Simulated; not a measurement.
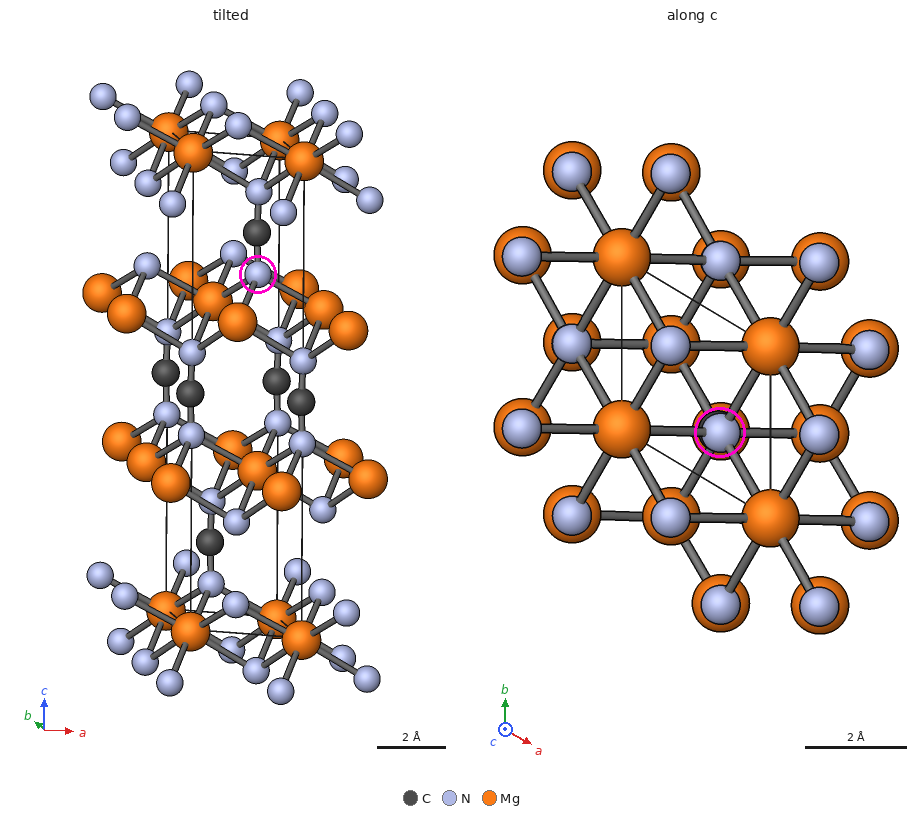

This ball-and-stick model is shown slightly off an axis and along the c axis. The box is the drawn cell (a repeat of the simulation cell); atoms on or close to its faces, edges and corners are drawn wherever they repeat. The bonded neighbours beyond the faces are included.

Edges and angles: a = 3.463 Å, b = 3.437 Å, c = 14.478 Å, α = 91.52°, β = 90.03°, γ = 120.92°.

The bonds drawn are C–N up to 1.71 Å, Mg–N up to 2.76 Å (cut-off distances).

The composition is MgCN2.

### What does the coordination shell of Mg look like?

Each Mg has six N in a distorted octahedral arrangement at about 2.2 to 2.3 Å.

### What is the environment of the ringed atom?

It is a nitrogen atom, bonded to three Mg and one C in a distorted tetrahedral arrangement (about 2.2 to 2.3 Å to Mg, 1.3 Å to C).

### Describe the bonded network.

The bonds build a three-dimensional framework.

### Which higher symmetry does the arrangement come close to?

It is a distorted form of a rhombohedral (trigonal R) structure, space group R-3m (No. 166) within 0.45 Å: delafossite (3R) type.

Starting structure: a structure listed in the Materials Project. The cell was then strained or its atoms displaced on purpose. A calculation with the program used it as input.

At this level of theory the cell isn't at rest (stretched, at -11 GPa and force components up to 1.2 eV/Å), so its distances can differ from those at equilibrium, the more so the softer the solid.

Cost: the PBEsol single point behind this (4 atoms in its input) needed 69 s of wall time on one thread (processor not recorded). Launch command: `dft run input.yaml --threads 1 --pin off --max-ram 1331MiB --backend cpu --events-out ev --progress --plain --runs-dir out`. The program was a development build.
